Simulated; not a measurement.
Single-point calculation, with input and output: SiC

SiC (P3m1, 8 atoms in the cell), computed with DFT r2SCAN, scalar-relativistic, plane waves, PAW, no spin polarisation.

The structure derives from a Materials Project entry. It belongs to a series of runs on one base structure; here: the crystal opened by +2.00 A across the cut. Figures and captions count atoms from 1; the log counts them from 0 in places.

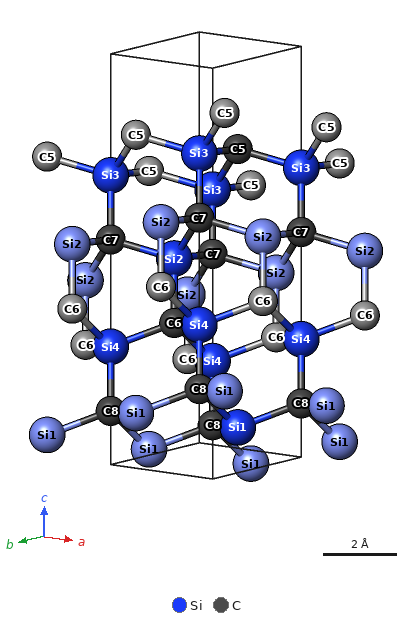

**Figure 1.** The structure (ball-and-stick view of the cell of the calculation, set on other vectors, seen at an oblique angle; neighbours outside the cell are drawn fainter; atoms are numbered from 1 in the order of the input).

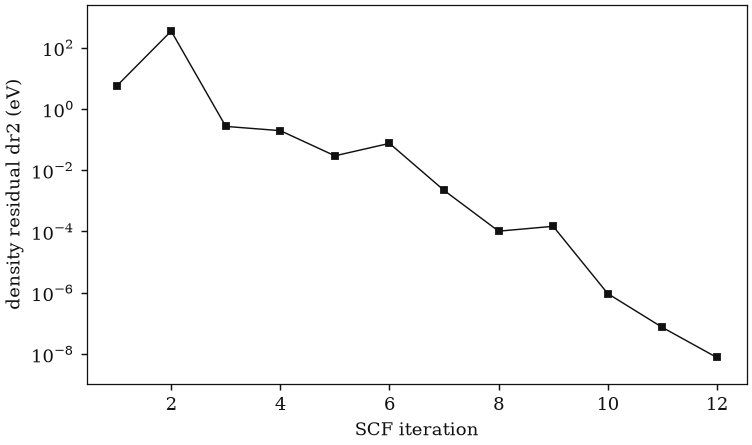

**Figure 2.** Convergence of the self-consistent field: density residual dr2 against the SCF iteration. The residual falls unevenly and jumps up by a factor of two or more 2 times on the way down.

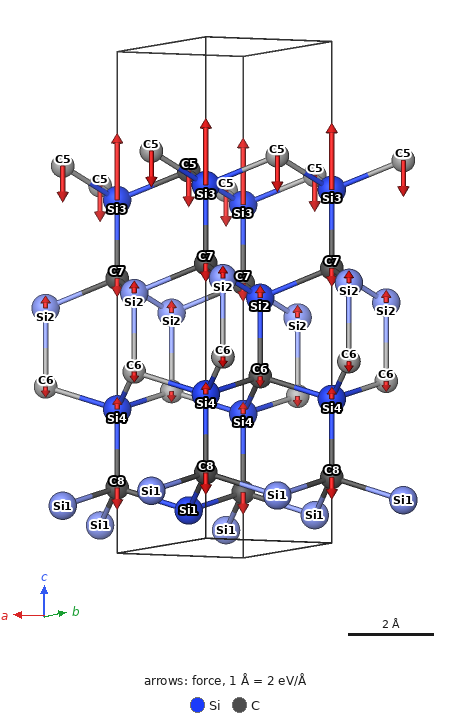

**Figure 3.** Forces on the atoms as red arrows (ball-and-stick view of the cell of the calculation, set on other vectors, seen at an oblique angle; neighbours outside the cell are drawn fainter; atoms are numbered from 1 in the order of the input); the smallest are left out. The largest act on Si3 (3.25 eV/Å); C5 (1.77 eV/Å); C8 (1.09 eV/Å). The geometry is not a stationary point of this energy.

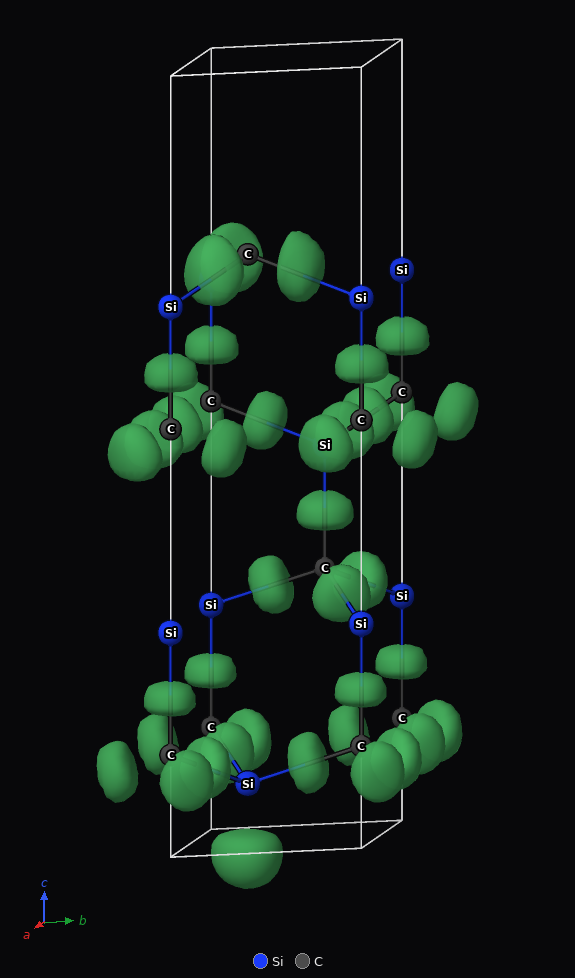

**Figure 4.** Isosurface of the electron localisation function at 0.85 (green), seen slightly off an axis. Only the valence region is drawn (cores and ρ < 0.01 e/Å³ removed). Sticks mark near contacts. The outline is the cell set on symmetry axes. Values along some short contacts: The plotted fields are those of the smooth pseudo-waves, so they aren't physical inside the PAW spheres.

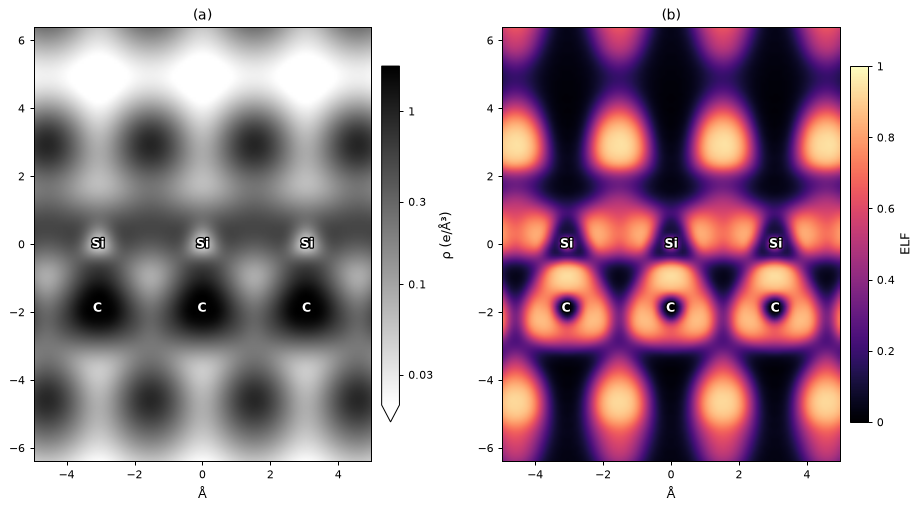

**Figure 5.** (a) valence pseudo-density; (b) electron localisation function on the (100) plane of the conventional cell. Si–C (1.89 Å): ρ is about 0.88 e/Å³ halfway; the ELF peaks at about 0.95 between the atoms, as expected for localised, shared-pair bonding. Away from the nuclei the density in this plane falls to 0.01 e/Å³ at its lowest.

These pictures come from the run below.

## Input file
```yaml
crystal:
  lattice:
    - [-1.5387796673, -2.6652445653, 0.0]
    - [1.5387796672, -2.6652445654, 0.0]
    - [0.0, 0.0, 12.076769165]
  atoms:
    - { symbol: Si, position: [0.3333333333, 0.3333333333, 0.0784643119] }
    - { symbol: Si, position: [0.6666666667, 0.6666666667, 0.4956607089] }
    - { symbol: Si, position: [0.0, 0.0, 0.7043052684] }
    - { symbol: Si, position: [0.0, 0.0, 0.2871088714] }
    - { symbol: C, position: [0.3333333333, 0.3333333333, 0.7559632124] }
    - { symbol: C, position: [0.6666666667, 0.6666666667, 0.3387668154] }
    - { symbol: C, position: [1.0, 0.0, 0.5479158719] }
    - { symbol: C, position: [1.0, 0.0, 0.130719475] }
basis:
  ecutwfc: 500
kpoints:
  mp_grid: { grid: [8, 8, 3] }
hamiltonian:
  xc: r2scan
scf:
  occupations: { method: gaussian, width: 0.05 }
output:
  forces: true
  stress: true
  eigenvalues: true
  write_density: true
  write_potential: true
  elf: true
  volumetric_format: npy
```

Launched with:
```bash
dft run input.yaml --threads 2 --pin off --max-ram 5120MiB --backend cpu --events-out ev --progress --plain --runs-dir out
```

## The program's output
```
Engine: dft, x86_64-unknown-linux-gnu
Pseudopotentials: kind: paw
Pseudopotential: Si, paw, valence charge 4, recommended cutoff 500 eV (meta_gga), Si.paw
Pseudopotential: C, paw, valence charge 4, recommended cutoff 500 eV (meta_gga), C.paw
Functional definition: r2SCAN
  parameter k0 = 0.174
  parameter k1 = 0.065
  parameter a1 = 4.9479
  exchange = r2scan_x(k0 = k0, k1 = k1, a1 = a1)
  correlation = r2scan_c
Crystal: 8 atoms, lattice volume = 99.059 Å³
Basis set: ecut = 500 eV, 2541 PW (Γ), exchange–correlation on 96×96×360 points (64 copies of the dense FFT grid, shifted against one another)
Bands: 24, of which v1, the nominal top of the filled ones, is band 16 counted from 1 (15 counted from 0)
Symmetry: 6 space group operations
Space group: P3m1 (ITA 156), of the structure as read, at distance tolerance 4.6e-5 Å
k-points: 25 of 192 (time reversal used)
Non-local potential: Si, projectors of the file, l = 0: 2, l = 1: 2, l = 2: 2
Non-local potential: C, projectors of the file, l = 0: 2, l = 1: 2, l = 2: 1
PAW form: soft (Blöchl's): semilocal exchange-correlation on the pseudo side does not see the compensation charge
PAW frozen core: Si, regenerated for the run's functional (the file was generated under x = pbe(κ = 0.804, μ = 0.2195149727645171), c = pbe(β = 0.06672455060314922))
PAW frozen core: C, regenerated for the run's functional (the file was generated under x = pbe(κ = 0.804, μ = 0.2195149727645171), c = pbe(β = 0.06672455060314922))
PAW one-centre angular grid: Si, 302 points (default); XC on 160 Gauss nodes
PAW one-centre angular grid: C, 302 points (default); XC on 239 of its mesh's 2573 points in the sphere
Initial density: superposition of atomic densities (neutral atoms: chi_scale 0, normalization atom), corrected by the library's trained network
Initial wavefunctions: pseudopotential atomic-orbital guess
Functional: x = r2scan, c = r2scan; τ floored in thin density (d = 2e-4 eV/Å³)
SCF iter   1: F=—  HF=-3561.367411 eV  |F-HF|=—  |Δ(HF+E_count)|=         —  Δρ=2.45e-2  dr2=5.55e0  dr2_τ=7.67e-1  ethr=1.77e-3  ⟨swp⟩=7.4  Hψ=3628  notcnv=0  defer=16
preconditioner: auto → none  [insulator: Δε(μ)=0.470 eV  Ē_g=11.846 eV  σ=0.050 eV  W_gap=1.00  n_scr=8 (ndim 8)  ℏωp=21.1 eV  f_vac=0.031  D(μ)=0.00/eV (n_scr^D=0)  ε∞_Penn≈4.2]
SCF iter   2: F=—  HF=-3580.293930 eV  |F-HF|=—  |Δ(HF+E_count)|=    1.89e1  Δρ=1.48e-1  dr2=3.47e2  dr2_τ=1.68e0  ethr=1.77e-3  ⟨swp⟩=5.4  Hψ=1887  notcnv=0  defer=44  recentre
preconditioner: auto → LDOS  [metal: Δε(μ)=0.038 eV  Ē_g=11.071 eV  σ=0.050 eV  W_gap=0.41  n_scr=8 (ndim 8)  ℏωp=20.9 eV  f_vac=0.030  D(μ)=2.80/eV (n_scr^D=8)  β→1.0]
SCF iter   3: F=—  HF=-3561.319931 eV  |F-HF|=—  |Δ(HF+E_count)|=    1.90e1  Δρ=8.50e-3  dr2=2.68e-1  dr2_τ=6.44e-3  ethr=1.77e-3  ⟨swp⟩=4.7  Hψ=1681  notcnv=0  defer=75
SCF iter   4: F=—  HF=-3561.315694 eV  |F-HF|=—  |Δ(HF+E_count)|=   4.24e-3  Δρ=9.71e-3  dr2=1.95e-1  dr2_τ=1.45e-3  ethr=8.37e-4  ⟨swp⟩=2.6  Hψ=931  notcnv=0  defer=72
SCF iter   5: F=—  HF=-3561.311647 eV  |F-HF|=—  |Δ(HF+E_count)|=   4.05e-3  Δρ=3.24e-3  dr2=2.94e-2  dr2_τ=3.70e-4  ethr=6.10e-4  ⟨swp⟩=1.2  Hψ=692  notcnv=0  defer=75
SCF iter   6: F=—  HF=-3561.309722 eV  |F-HF|=—  |Δ(HF+E_count)|=   1.92e-3  Δρ=3.02e-3  dr2=7.50e-2  dr2_τ=3.99e-4  ethr=9.17e-5  ⟨swp⟩=2.8  Hψ=861  notcnv=0  defer=76  recentre
SCF iter   7: F=—  HF=-3561.307607 eV  |F-HF|=—  |Δ(HF+E_count)|=   2.11e-3  Δρ=7.09e-4  dr2=2.19e-3  dr2_τ=2.61e-5  ethr=9.17e-5  ⟨swp⟩=1.0  Hψ=525  notcnv=0  defer=76
SCF iter   8: F=—  HF=-3561.307542 eV  |F-HF|=—  |Δ(HF+E_count)|=   6.51e-5  Δρ=1.40e-4  dr2=1.02e-4  dr2_τ=2.36e-6  ethr=6.86e-6  ⟨swp⟩=1.7  Hψ=670  notcnv=0  defer=76
SCF iter   9: F=—  HF=-3561.307548 eV  |F-HF|=—  |Δ(HF+E_count)|=   5.47e-6  Δρ=1.69e-4  dr2=1.47e-4  dr2_τ=1.23e-6  ethr=3.18e-7  ⟨swp⟩=1.8  Hψ=678  notcnv=0  defer=76
SCF iter  10: F=—  HF=-3561.307542 eV  |F-HF|=—  |Δ(HF+E_count)|=   5.40e-6  Δρ=2.37e-5  dr2=9.36e-7  dr2_τ=3.06e-8  ethr=3.18e-7  ⟨swp⟩=1.0  Hψ=524  notcnv=0  defer=76
SCF iter  11: F=—  HF=-3561.307543 eV  |F-HF|=—  |Δ(HF+E_count)|=   9.69e-7  Δρ=8.37e-6  dr2=7.37e-8  dr2_τ=3.20e-9  ethr=3.13e-10  ⟨swp⟩=18.6  Hψ=5554  notcnv=0
SCF iter  12: F=-3561.307543 eV  HF=-3561.307543 eV  |F-HF|=7.55e-10  |Δ(HF+E_count)|=   2.24e-8  Δρ=3.28e-6  dr2=7.67e-9  dr2_τ=3.41e-10  ethr=2.30e-10  ⟨swp⟩=7.5  Hψ=3830  notcnv=0
SCF 1 converged in 12 iterations: F = -3561.307543 eV  dr2 = 7.67e-9
  greatest PAW one-centre occupation: 0.669 electrons in one spin orbital (limit 2), on the C atom at site 4 (counted from 0), in its partial waves of l = 0
SCF converged after 12 iterations
Free energy (F): -3561.307543 eV
Harris-Foulkes:  -3561.307543 eV  (|F-HF|=7.55e-10)
Internal energy: -3561.306371 eV  (E = F + TS)
E sigma→0 (E₀):  -3561.306957 eV
Entropy (-TS):   -0.001172 eV (-0.146 meV/atom)
Fermi energy:    7.757685 eV
--- Per-component energies (eV) ---
  E_band       = 25.959806
  E_kinetic    = 533.883338
  E_local      = -1101.484675  (includes V_loc(G=0)·N_el)
  E_nonlocal   = 201.976455
  E_hartree    = 436.415320
  E_xc         = -400.546633
  E_vxc        = -468.109322  (∫ρ·V_xc dr)
  E_paw        = -2480.320304  (= ΣΔE_a)
  E_vpaw       = -35.525594  (= ΣTr[D̂ρ^β])
  E_aug_tail   = 0.000032  (compensation charges beyond the density's cutoff)
  E_vtau       = 22.388170  (kinetic-family band-sum trace: ∫τ·v_τ [+ j·A + Jᵃ·Aᵃ] dr)
  E_ewald      = -750.825079
  E_core_change = -0.404827  (= ΣΔE_core)
  E_smearing   = -0.001172  (= −TS)
  E_closure    = -0.000000  (closes the sum)
  Σ components = -3561.307543   (vs F -3561.307543, Δ=0.00e0)
--- Forces (eV/Å), atoms counted from 1 ---
  atom   1  Si     0.00000000     0.00000000    -0.15898818
  atom   2  Si    -0.00000000    -0.00000000     0.61852741
  atom   3  Si    -0.00000000    -0.00000000     3.24585005
  atom   4  Si     0.00000000     0.00000000     0.59793928
  atom   5  C      0.00000000     0.00000000    -1.77170350
  atom   6  C     -0.00000000     0.00000000    -0.52889308
  atom   7  C      0.00000000     0.00000000    -0.91727849
  atom   8  C     -0.00000000    -0.00000000    -1.08554780
  max |Σ_I F_I| component: 9.43e-5 eV/Å
--- Stress (GPa, compression-positive) ---
        0.375317      -0.000000      -0.000000
       -0.000000       0.375317       0.000000
       -0.000000       0.000000      -7.146359
  P = ⅓ Tr σ = -2.1319 GPa (-21.319 kbar)
--- Band table (eV; the first three rows and the last of 25) ---
  k-point 0: bands = ["-9.5575", "-8.5706", "-7.3345", "-5.6232", "-1.4942", "1.0677", "3.6221", "5.2090", "5.2090", "5.7124", "5.7124", "6.3616", "6.3616", "7.1342", "7.7482", "7.7482", "8.1348", "12.3524", "12.8964", "14.0429", "14.1021", "14.1021", "14.3158", "14.3158"]
  k-point 1: bands = ["-9.5566", "-8.5756", "-7.3232", "-5.6374", "-1.4437", "0.9249", "3.8868", "5.2091", "5.2091", "5.7121", "5.7121", "6.3618", "6.3618", "6.6035", "7.7480", "7.7480", "8.5616", "12.3495", "12.8930", "13.9863", "14.1034", "14.1034", "14.3168", "14.3168"]
  k-point 2: bands = ["-9.2801", "-8.2998", "-7.0745", "-5.3633", "-1.2636", "1.2163", "3.5623", "3.9549", "4.6705", "4.7808", "5.1853", "5.3919", "6.0854", "6.4982", "7.3503", "7.4725", "8.2626", "12.4096", "13.1030", "13.8573", "14.1043", "14.3873", "14.5854", "14.8398"]
  k-point 24: bands = ["-5.6594", "-5.1806", "-4.6965", "-2.7433", "-1.4989", "-1.1486", "-0.5300", "0.6866", "0.7310", "1.1223", "2.2560", "2.8517", "3.0637", "4.0582", "4.6917", "7.3829", "7.9740", "11.2684", "11.4731", "12.6221", "13.4736", "13.9206", "14.7796", "15.6980"]
```

## Key numbers

```tsv
quantity	value
outcome	converged
space group (tolerance 0.01 Å)	P3m1 (156)
electrons treated	32
free energy	−3561.3075 eV
Fermi energy	7.758 eV
gap on the k-point mesh	none (metallic)
pressure	−2.13 GPa
largest force (length of the vector)	3.246 eV/Å
hardware	2 threads of AMD EPYC (Zen 5), 32 GiB of memory available, shared host
wall time	4.6 s (CPU time 8.9 s)
peak memory	0.58 GiB
```
